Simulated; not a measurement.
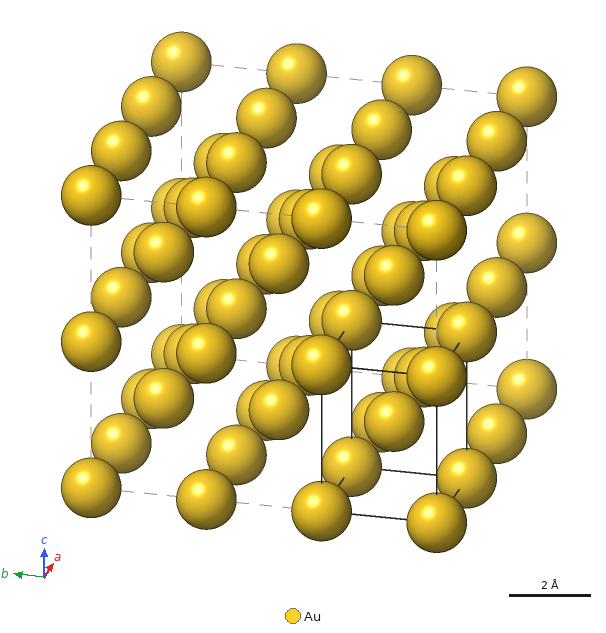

Figure: spheres-only view from a general direction. A block of 3×3×2 cells is shown, with one conventional unit cell in solid outline.

Au, space group I4/mmm (No. 139), a = 2.97 Å, b = 2.97 Å, c = 3.96 Å, α = 90.00°, β = 90.00°, γ = 90.00°.

Results below were computed with DFT PBEsol, scalar-relativistic, plane waves, PAW; the settings were a basis cut at 420 eV, k-points about 0.10 Å⁻¹ apart, Gaussian smearing of 0.15 eV, no spin polarisation.

Question: Is the electronic structure metallic or gapped?

Answer: No gap: in this calculation bands cross the Fermi level.

Question: State the hydrostatic pressure.

Answer: The computed pressure is -4.6 GPa (stretched: it would shrink).

Starting structure: a measured structure from the Crystallography Open Database. The cell was then strained or its atoms displaced on purpose. An electronic-structure calculation with the program was run on it.

At this level of theory the run's own cell isn't at rest (stretched, at -5 GPa), so its distances can differ from those at equilibrium, the more so the softer the solid.

The PBEsol single point behind this took 23 s on 2 threads of AMD EPYC (Zen 3), with a peak memory of 0.59 GiB. Launch command: `dft run input.yaml --threads 2 --pin off --max-ram 5120MiB --backend cpu --events-out ev --progress --plain --runs-dir out`. The host was shared with other jobs. The program was a development build.
